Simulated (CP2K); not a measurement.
System: zincblende HgTe, space group F-43m (No. 216), 2 atoms in the primitive cell. The cell is scaled uniformly. Computed with CP2K: PBEsol, POTENTIAL_UZH Hg GTH-PBE-q12, Te GTH-PBE-q6; TZVP-MOLOPT-PBE-GTH basis, no spin polarisation, no spin-orbit coupling, 7×7×7 k mesh, Fermi-Dirac smearing of 0.01 eV.

At 33.22 Å³/atom the lowest conduction level lies −0.76 eV (Γ) above the valence top at Γ.

Q: How does this level move from 31.22 Å³/atom to 35.21 Å³/atom?

A: Γ falls by 0.29 eV. A straight line against ln V has a slope of −2.4 eV at Γ.

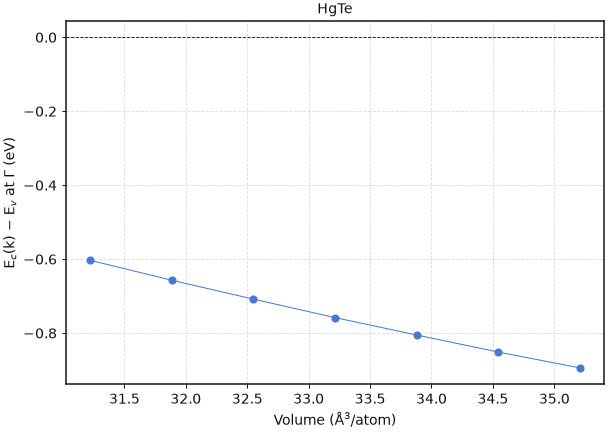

Lowest conduction level at Γ, counted from the valence-band top at Γ. A negative value at Γ means that the s-like level, then filled, lies under the p-like triplet: the bands are inverted and there is no gap.

```
       volume  Γ (eV)
31.22 Å³/atom   −0.60
31.89 Å³/atom   −0.66
32.55 Å³/atom   −0.71
33.22 Å³/atom   −0.76
33.88 Å³/atom   −0.81
34.54 Å³/atom   −0.85
35.21 Å³/atom   −0.89
```

The potentials were made for another functional. The basis of atomic orbitals isn't converged, which shifts gaps and empty levels. Spin-orbit coupling is left out, which matters for Hg and Te.

Time and hardware: 7 timed runs behind this (PBEsol single point; inputs of 2 atoms) took 9.3 to 12 s of wall time each (median 10 s), on 2 threads of Arm Neoverse V2. Launch command: `OMP_NUM_THREADS=2 cp2k.psmp -i hgte_eos.inp -o hgte_eos.out`. The hosts were shared with other jobs.
